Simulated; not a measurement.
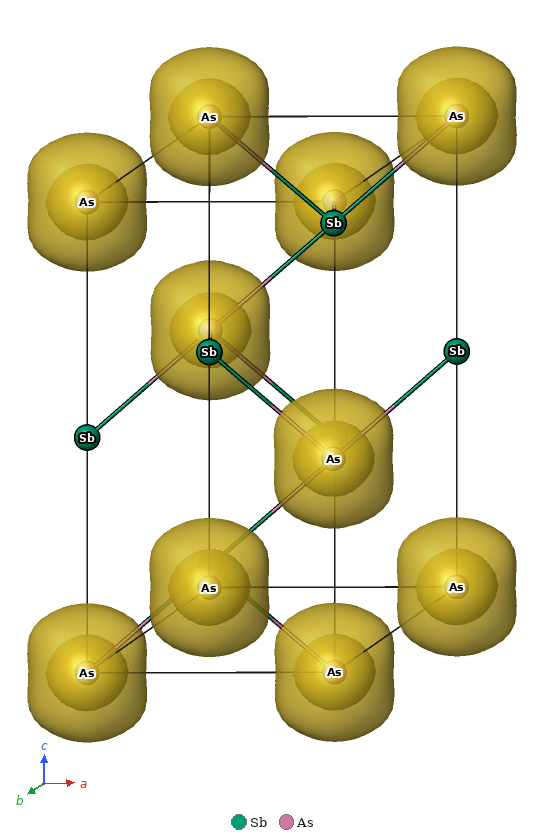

Figure. SbAs. Isosurface of the ELF at 0.6 (yellow), seen at an oblique angle. Only the valence region is drawn (cores and ρ < 0.01 e/Å³ removed). Sticks mark near contacts.

Space group R-3m (the run itself found C2/m); changed on purpose from its base cell (equal engineering shear yz, xz and xy -0.1100, equal normal strain along x, y and z +0.0200); computed pressure about −4 GPa in this cell.

Level of theory: DFT PBEsol, scalar-relativistic, plane waves, PAW.

Core electrons are frozen (PAW), and the valence fields are smoothed inside the atomic spheres.

```xyz
6
Lattice="-2.1905 1.2647 3.5768 0.0000 2.5294 -3.5768 -7.4172 -4.2823 -3.0277" Properties=species:S:1:pos:R:3 pbc="T T T"
Sb   -7.6413   -1.8823   -1.3308
Sb   -3.7086   -2.1411   -1.5139
Sb   -1.9664    1.3941   -1.6969
As   -5.6750   -0.7471   -3.2108
As   -3.9327    0.2588    0.1830
As    0.0000    0.0000    0.0000
```

### Describe the localisation domains.

The surface consists of three regions wrapped around As (the valence shell of each), counted in one cell of 6 atoms. Any copies at cell faces, edges or corners count once. Profiles from the grid: Sb–As (2.95 Å): the ELF is about 0.55 at the midpoint.

The PBEsol single point behind this (2 atoms in its input) needed 23 s of wall time on one thread of Intel Xeon 6975P-C (Granite Rapids), with a peak memory of 0.83 GiB. Launch command: `dft run input.yaml --threads 1 --pin off --max-ram 2048MiB --backend cpu --events-out ev --progress --plain --runs-dir out`. The host was shared, so the time is rough. The program was a development build.
